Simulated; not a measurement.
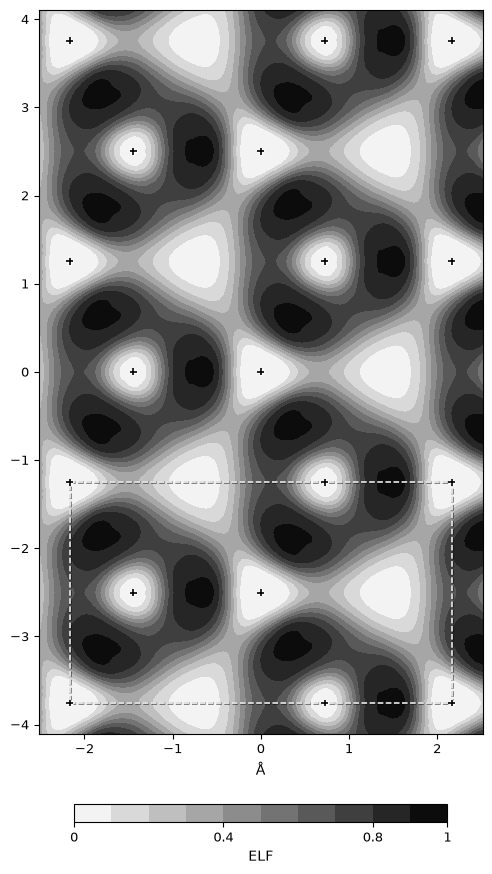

The ELF on a plane through atoms (crosses mark nuclei in the plane).

The calculation used DFT PBEsol, scalar-relativistic, plane waves, PAW.

Candidates:
A. BN, a = 4.34 Å, b = 2.50 Å, c = 14.09 Å, α = 90.00°, β = 92.94°, γ = 90.00°. Space group C2/m; PAW files of the earlier set (soft_1).
B. GaSb, a = 4.31 Å, b = 4.31 Å, c = 7.10 Å, α = 90.00°, β = 90.00°, γ = 120.00°. Space group P6₃mc; a cell that goes back to a database of computed crystals (as listed there, or changed since), not necessarily the ambient phase; PAW files of the earlier set (soft_1).

**Which system is this?**

Candidate A: BN on the (001) plane of the conventional cell, which holds B and N. B–N (1.45 Å): the ELF peaks at about 0.95 between the atoms; a shared but strongly polarised pair.

Wall times: PBEsol single point (8 atoms), 12 s on 2 threads; PBEsol cell relaxation (4 atoms), 62 s on 4 threads. They ran on Arm Neoverse N1. Each time covers all that its run computed. The hosts were shared with other jobs. The program was a development build.
